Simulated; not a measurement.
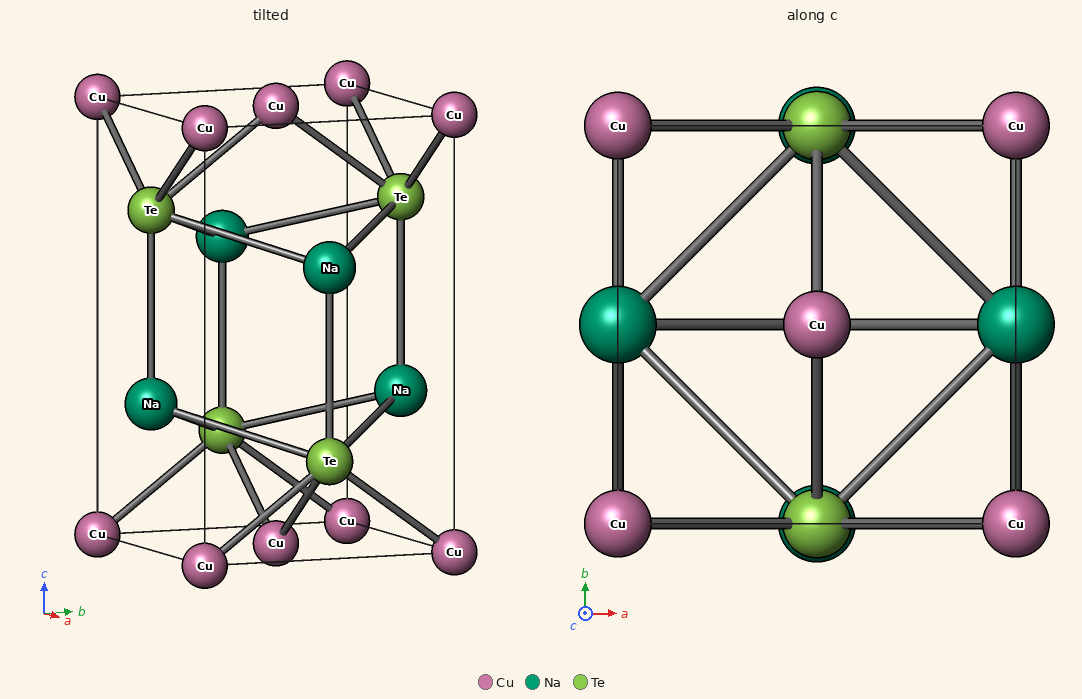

Shown here is a ball-and-stick view of the crystal, taken slightly off an axis and along the c axis. The wireframe shows the conventional unit cell. Cell: a = 4.34 Å, b = 4.34 Å, c = 7.05 Å, α = 90.00°, β = 90.00°, γ = 90.00°.

The picture shows a structure as deposited in the Crystallography Open Database, scaled to 97.4 % of the listed volume; the geometry isn't optimised. A calculation with the program used it as input.

### Explain the picture.

The structure is one of NaCuTe. Space group: P4/nmm (No. 129). Lattice: primitive tetragonal. In terms of structure types, this is PbFCl type. With Z = 2, the cell contains 2 Na, 2 Cu, 2 Te. Each Cu is bonded to four Te in a tetrahedral arrangement at about 2.7 Å. Each Na is bonded to five Te at about 3.1 Å. Each Te has five Na and four Cu (about 3.2 Å to Na, 2.7 Å to Cu). With all bonds counted the structure is a three-dimensional framework. Leaving out the bonds to Na, what remains is CuTe layers parallel to (001).

Calculation details: unnamed code, DFT, PAW plane waves, r2SCAN; 500 eV cutoff, Brillouin-zone sampling on a 6×6×4 mesh, Fermi-Dirac smearing of 0.018 eV, no spin polarisation.

### Predict the gap.

A semiconductor at this level, with a gap of 1.27 eV on the k-mesh.

### What are the atomic charges by Bader's partition?

Na +0.84 e; Cu +0.18 e; Te -1.02 e.

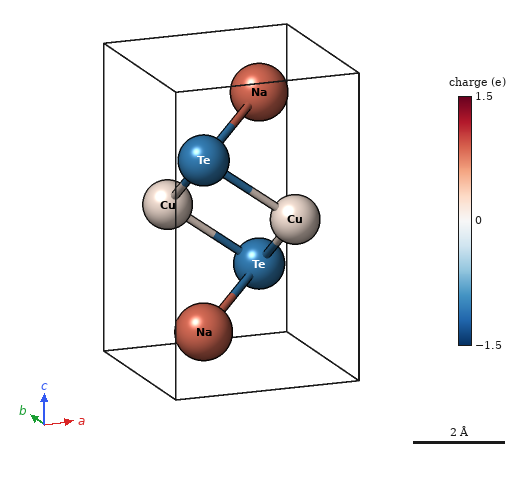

The atoms coloured by those charges. The run's cell of 6 atoms is drawn, so axes and origin can differ from the first picture.

### Are forces and stress small enough to call this relaxed?

No. The largest force is 0.11 eV/Å, on Na. The pressure is 0.6 GPa, so the cell would expand.

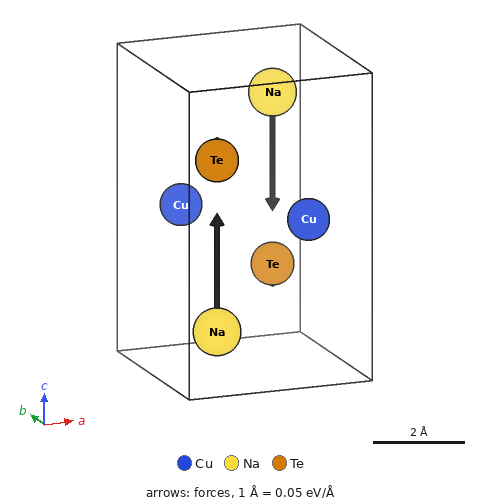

The forces as arrows. The run's cell of 6 atoms is drawn, so axes and origin can differ from the first picture.

Run time: the run behind this (6 atoms in its input) took 59 s of wall time on one thread (processor not recorded). The program was a development build.
